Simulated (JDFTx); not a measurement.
Geometry relaxation, with input and output: ZrO2 (part 1 of 2)

ZrO2 (Fm-3m, 3 atoms in the cell), computed with Kohn-Sham DFT of a periodic cell, LDA, PseudoDojo-SR-LDA-0.4.1-standard, no spin polarisation (JDFTx 1.7.0 (patched build)).

The structure derives from a Materials Project entry.

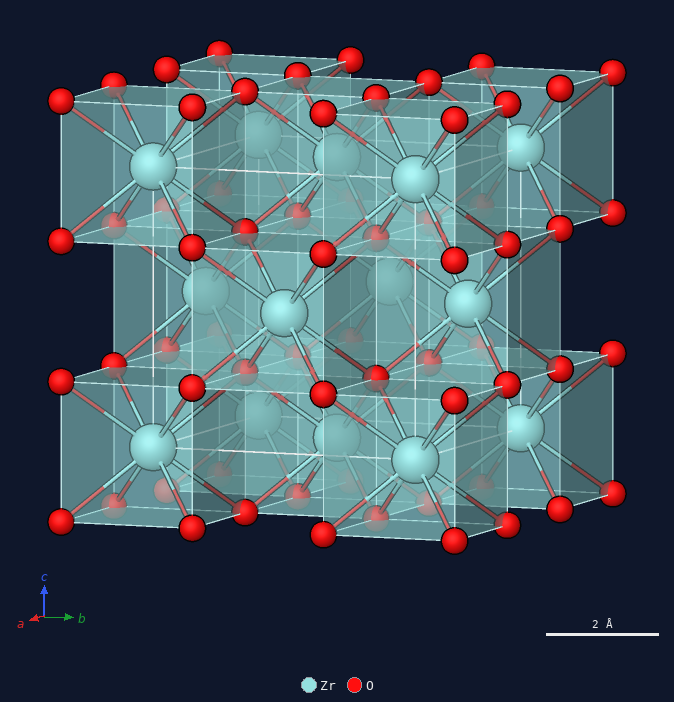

Figure 1. The input geometry (polyhedral view of the cell 4 times as large as that of the calculation, set on its symmetry axes, seen slightly off an axis; polyhedra are completed across the faces of the cell).

The input
```
lattice \
    0.0000000000     2.5450727058     2.5450727058 \
    2.5450727058     0.0000000000     2.5450727058 \
    2.5450727058     2.5450727058     0.0000000000
latt-scale 1.889726124626 1.889726124626 1.889726124626
coords-type Lattice
ion Zr     0.0000000000     0.0000000000     0.0000000000 1
ion O      0.7500000000     0.7500000000     0.7500000000 1
ion O      0.2500000000     0.2500000000     0.2500000000 1

ion-species pseudo/Zr.upf
ion-species pseudo/O.upf
elec-cutoff 42 336
elec-ex-corr lda-PW
kpoint-folding 9 9 9
elec-smearing Fermi 0.0018374661
elec-n-bands 18
electronic-SCF nIterations 100 energyDiffThreshold 1e-09
electronic-minimize nIterations 30 energyDiffThreshold 1e-7
forces-output-coords Cartesian
lattice-minimize nIterations 40 energyDiffThreshold 1e-6

dump-name run.$VAR
dump End Ecomponents EigStats BandEigs Kpoints Forces Stress
```

Hardware: 1 thread of Arm Neoverse V1, 24 GiB of memory available, shared host.

Command:
```bash
jdftx -c 1 -i ZrO2.in -o ZrO2.out
```

The program's output
```
*************** JDFTx 1.7.0 (patched build) ***************

Input parsed successfully to the following command list (including defaults):
[... the input with its defaults ...]

---------- Setting up symmetries ----------

Found 48 point-group symmetries of the bravais lattice
Found 48 space-group symmetries with basis
Applied RMS atom displacement 0 bohrs to make symmetries exact.

---------- Initializing the Grid ----------
R =
[            0      4.80949      4.80949  ]
[      4.80949            0      4.80949  ]
[      4.80949      4.80949            0  ]
unit cell volume = 222.499
G =
[  -0.653207   0.653207   0.653207  ]
[   0.653207  -0.653207   0.653207  ]
[   0.653207   0.653207  -0.653207  ]
Minimum fftbox size, Smin = [  60  60  60  ]
Chosen fftbox size, S = [  60  60  60  ]

---------- Initializing tighter grid for wavefunction operations ----------
R =
[            0      4.80949      4.80949  ]
[      4.80949            0      4.80949  ]
[      4.80949      4.80949            0  ]
unit cell volume = 222.499
G =
[  -0.653207   0.653207   0.653207  ]
[   0.653207  -0.653207   0.653207  ]
[   0.653207   0.653207  -0.653207  ]
Minimum fftbox size, Smin = [  40  40  40  ]
Chosen fftbox size, S = [  40  40  40  ]

---------- Exchange Correlation functional ----------
Initalized Slater LDA exchange.
Initalized Perdew-Wang LDA correlation.

---------- Setting up pseudopotentials ----------
Width of ionic core gaussian charges (only for fluid interactions / plotting) set to 0

Reading pseudopotential file 'pseudo/Zr.upf':
  'Zr' pseudopotential, 'SLA  PW   NOGX NOGC' functional
  Generated using ONCVPSP code by D. R. Hamann
  12 valence electrons, 4 orbitals, 6 projectors, 1001 radial grid points, with lMax = 2
    4S    l: 0   occupation:  2.0   eigenvalue: -2.003503
    4P    l: 1   occupation:  6.0   eigenvalue: -1.194547
    4D    l: 2   occupation:  2.0   eigenvalue: -0.137253
    5S    l: 0   occupation:  2.0   eigenvalue: -0.168643
  Core radius for overlap checks: 1.48 bohrs.

Reading pseudopotential file 'pseudo/O.upf':
  'O' pseudopotential, 'SLA  PW   NOGX NOGC' functional
  Generated using ONCVPSP code by D. R. Hamann
  6 valence electrons, 2 orbitals, 5 projectors, 926 radial grid points, with lMax = 2
    2S    l: 0   occupation:  2.0   eigenvalue: -0.872925
    2P    l: 1   occupation:  4.0   eigenvalue: -0.338004
  Core radius for overlap checks: 1.39 bohrs.

Initialized 2 species with 3 total atoms.

Folded 1 k-points by 9x9x9 to 729 k-points.

---------- Setting up k-points, bands, fillings ----------
Reduced to 35 k-points under symmetry.
Computing the number of bands and number of electrons
Calculating initial fillings.
nElectrons:  24.000000   nBands: 18   nStates: 35

----- Setting up reduced wavefunction bases (one per k-point) -----
average nbasis = 2892.405 , ideal nbasis = 2892.645

---------- Setting up ewald sum ----------
Optimum gaussian width for ewald sums = 2.041649 bohr.
Real space sum over 1331 unit cells with max indices [  5  5  5  ]
Reciprocal space sum over 3375 terms with max indices [  7  7  7  ]

---------- Allocating electronic variables ----------
Initializing wave functions:  linear combination of atomic orbitals
Zr pseudo-atom occupations:   s ( 2 2 )  p ( 6 )  d ( 2 )
O pseudo-atom occupations:   s ( 2 )  p ( 4 )
	FillingsUpdate:  mu: +0.619822059  nElectrons: 24.000000
LCAOMinimize: Iter:   0  F: -79.3812657697304900  |grad|_K:  1.027e-02  alpha:  1.000e+00
	FillingsUpdate:  mu: +0.590843965  nElectrons: 24.000000
LCAOMinimize: Iter:   1  F: -79.5224844481799096  |grad|_K:  8.384e-03  alpha:  1.108e-01  linmin: -2.919e-01  cgtest:  9.087e-01
LCAOMinimize: Encountered beta<0, resetting CG.
[... 19 lines of inner loops ...]
	FillingsUpdate:  mu: +0.524103543  nElectrons: 24.000000
LCAOMinimize: Iter:   8  F: -79.7145778844402031  |grad|_K:  9.034e-09  alpha:  3.278e-01  linmin:  1.726e-03  cgtest:  1.605e-01
LCAOMinimize: Encountered beta<0, resetting CG.
LCAOMinimize: Converged (|Delta F|<1.000000e-06 for 2 iters).

--------- Lattice Minimization ---------

-------- Electronic minimization -----------
Will mix electronic density at each iteration.
	FillingsUpdate:  mu: +0.524103543  nElectrons: 24.000000
	FillingsUpdate:  mu: +0.514204762  nElectrons: 24.000000
SCF: Cycle:  0   F: -79.792576283689272   dF: -7.800e-02   |Residual|: 2.038e-01   |deigs|: 2.043e-02
	FillingsUpdate:  mu: +0.476821296  nElectrons: 24.000000
SCF: Cycle:  1   F: -79.818292839749432   dF: -2.572e-02   |Residual|: 4.398e-02   |deigs|: 2.512e-02
	FillingsUpdate:  mu: +0.485344047  nElectrons: 24.000000
SCF: Cycle:  2   F: -79.821294814312523   dF: -3.002e-03   |Residual|: 2.243e-02   |deigs|: 8.174e-03
	FillingsUpdate:  mu: +0.484386129  nElectrons: 24.000000
SCF: Cycle:  3   F: -79.821383907379442   dF: -8.909e-05   |Residual|: 3.837e-03   |deigs|: 3.020e-03
	FillingsUpdate:  mu: +0.484033233  nElectrons: 24.000000
SCF: Cycle:  4   F: -79.821384902841658   dF: -9.955e-07   |Residual|: 1.730e-03   |deigs|: 5.479e-04
	FillingsUpdate:  mu: +0.484350788  nElectrons: 24.000000
SCF: Cycle:  5   F: -79.821388356808768   dF: -3.454e-06   |Residual|: 4.016e-04   |deigs|: 1.743e-04
	FillingsUpdate:  mu: +0.484457562  nElectrons: 24.000000
SCF: Cycle:  6   F: -79.821388490824233   dF: -1.340e-07   |Residual|: 2.730e-04   |deigs|: 6.378e-05
	FillingsUpdate:  mu: +0.484423428  nElectrons: 24.000000
SCF: Cycle:  7   F: -79.821388546126542   dF: -5.530e-08   |Residual|: 9.389e-05   |deigs|: 2.954e-05
	FillingsUpdate:  mu: +0.484409438  nElectrons: 24.000000
SCF: Cycle:  8   F: -79.821388553971730   dF: -7.845e-09   |Residual|: 9.336e-06   |deigs|: 2.192e-05
	FillingsUpdate:  mu: +0.484407959  nElectrons: 24.000000
SCF: Cycle:  9   F: -79.821388554122422   dF: -1.507e-10   |Residual|: 1.608e-05   |deigs|: 1.806e-05
	FillingsUpdate:  mu: +0.484410278  nElectrons: 24.000000
SCF: Cycle: 10   F: -79.821388554349227   dF: -2.268e-10   |Residual|: 4.338e-06   |deigs|: 1.706e-05
SCF: Converged (|Delta E|<1.000000e-09 for 2 iters).

Setting wave functions to eigenvectors of Hamiltonian
# Lattice vectors:
R =
[            0      4.80949      4.80949  ]
[      4.80949            0      4.80949  ]
[      4.80949      4.80949            0  ]
unit cell volume = 222.499

# Strain tensor in Cartesian coordinates:
[            0            0            0  ]
[            0            0            0  ]
[            0            0            0  ]

# Stress tensor in Cartesian coordinates [Eh/a0^3]:
[  0.000333184            0            0  ]
[            0  0.000333184            0  ]
[            0            0  0.000333184  ]

# Ionic positions in lattice coordinates:
ion Zr   0.000000000000000   0.000000000000000   0.000000000000000 1
ion O   0.750000000000000   0.750000000000000   0.750000000000000 1
ion O   0.250000000000000   0.250000000000000   0.250000000000000 1

# Forces in Cartesian coordinates:
force Zr  -0.000000000000000  -0.000000000000000   0.000000000000000 1
force O   0.000000000000000   0.000000000000000   0.000000000000000 1
force O  -0.000000000000000   0.000000000000000  -0.000000000000000 1

# Energy components:
   Eewald =      -67.5616558128547240
       EH =       13.3577800801564699
     Eloc =      -47.8224193901599861
      Enl =       -0.1026083956572364
      Exc =      -18.2988760443875123
 Exc_core =        4.1073924320952280
       KE =       36.4989985764585469
-------------------------------------
     Etot =      -79.8213885543492268
       TS =        0.0000000000000021
-------------------------------------
        F =      -79.8213885543492268

LatticeMinimize: Iter:   0  F: -79.821388554349227  |grad|_K:  2.119e-02

#--- Lowdin population analysis ---
# oxidation-state Zr +1.446
# oxidation-state O -0.677 -0.677

-------- Electronic minimization -----------
Will mix electronic density at each iteration.
	FillingsUpdate:  mu: +0.484410278  nElectrons: 24.000000
	FillingsUpdate:  mu: +0.487479933  nElectrons: 24.000000
SCF: Cycle:  0   F: -79.821792328090368   dF: -3.118e-06   |Residual|: 3.162e-03   |deigs|: 9.390e-05
	FillingsUpdate:  mu: +0.488240267  nElectrons: 24.000000
SCF: Cycle:  1   F: -79.821803504349788   dF: -1.118e-05   |Residual|: 8.349e-04   |deigs|: 4.564e-04
	FillingsUpdate:  mu: +0.488070637  nElectrons: 24.000000
SCF: Cycle:  2   F: -79.821804402159415   dF: -8.978e-07   |Residual|: 1.780e-04   |deigs|: 9.517e-05
	FillingsUpdate:  mu: +0.488044859  nElectrons: 24.000000
SCF: Cycle:  3   F: -79.821804419044554   dF: -1.689e-08   |Residual|: 4.786e-05   |deigs|: 2.291e-05
	FillingsUpdate:  mu: +0.488051232  nElectrons: 24.000000
SCF: Cycle:  4   F: -79.821804421739685   dF: -2.695e-09   |Residual|: 1.459e-05   |deigs|: 1.194e-05
	FillingsUpdate:  mu: +0.488055043  nElectrons: 24.000000
SCF: Cycle:  5   F: -79.821804421972260   dF: -2.326e-10   |Residual|: 9.414e-06   |deigs|: 9.600e-06
	FillingsUpdate:  mu: +0.488053609  nElectrons: 24.000000
SCF: Cycle:  6   F: -79.821804422122995   dF: -1.507e-10   |Residual|: 3.615e-06   |deigs|: 1.010e-05
SCF: Converged (|Delta E|<1.000000e-09 for 2 iters).

Setting wave functions to eigenvectors of Hamiltonian
# Lattice vectors:
R =
[            0      4.79978      4.79978  ]
[      4.79978            0      4.79978  ]
[      4.79978      4.79978            0  ]
unit cell volume = 221.154

# Strain tensor in Cartesian coordinates:
[  -0.00201895            0            0  ]
[            0  -0.00201895            0  ]
[            0            0  -0.00201895  ]

# Stress tensor in Cartesian coordinates [Eh/a0^3]:
[  0.000285009            0            0  ]
[            0  0.000285009            0  ]
[            0            0  0.000285009  ]

# Ionic positions in lattice coordinates:
ion Zr   0.000000000000000   0.000000000000000  -0.000000000000000 1
ion O   0.750000000000000   0.750000000000000   0.750000000000000 1
ion O   0.250000000000000   0.250000000000000   0.250000000000000 1

# Forces in Cartesian coordinates:
force Zr  -0.000000000000000   0.000000000000000  -0.000000000000000 1
force O  -0.000000000000000   0.000000000000000   0.000000000000000 1
force O   0.000000000000000  -0.000000000000000  -0.000000000000000 1

# Energy components:
   Eewald =      -67.6983355034237775
       EH =       13.3101964368643397
     Eloc =      -47.6537262849419321
      Enl =       -0.1068918444493101
      Exc =      -18.3068628192891687
 Exc_core =        4.1073924378647373
       KE =       36.5264231552521181
-------------------------------------
     Etot =      -79.8218044221229945
       TS =        0.0000000000000021
-------------------------------------
        F =      -79.8218044221229945

LatticeMinimize: Iter:   1  F: -79.821804422122995  |grad|_K:  1.802e-02  alpha:  1.000e+00  linmin: -1.000e+00

#--- Lowdin population analysis ---
# oxidation-state Zr +1.442
# oxidation-state O -0.675 -0.675
```
